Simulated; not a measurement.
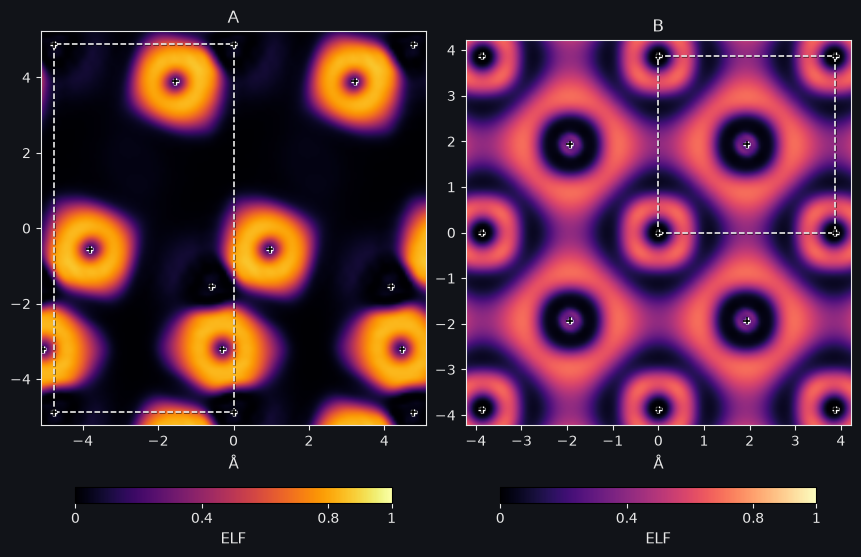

The electron localisation function of 2 systems, each on a plane through atoms (crosses mark nuclei in the plane).

Theory: Kohn-Sham DFT of a periodic cell, RPBE, built-in PAW.

System 1: Al2O3, the (001) plane of the conventional cell. Space group Pnnm; a cell that goes back to a database of computed crystals (as listed there, or changed since), not necessarily the ambient phase.

System 2: TiAl3, the (001) plane of the conventional cell. Space group I4/mmm; a cell that goes back to a database of computed crystals (as listed there, or changed since), not necessarily the ambient phase.

Question: Match each panel to its system.

Answer: Panel A is system 1, Al2O3: the plane holds Al and O. Al–O (1.69 Å): the ELF peaks at about 0.85 in the valence shell of O, 0.7 Å from its nucleus, and is about 0.80 at the midpoint. Panel B is system 2, TiAl3: the plane holds Ti and Al. Ti–Al (2.74 Å): the ELF is about 0.35 at the midpoint.

Run times: of two timed runs behind this (RPBE cell relaxation; inputs of 4 to 10 atoms), the shorter needed 22 s of wall time and the longer 30 s, on 1 to 4 threads of Arm Neoverse V2 or Intel Xeon at 2.3 GHz. The hosts were shared with other jobs. The program was a development build.
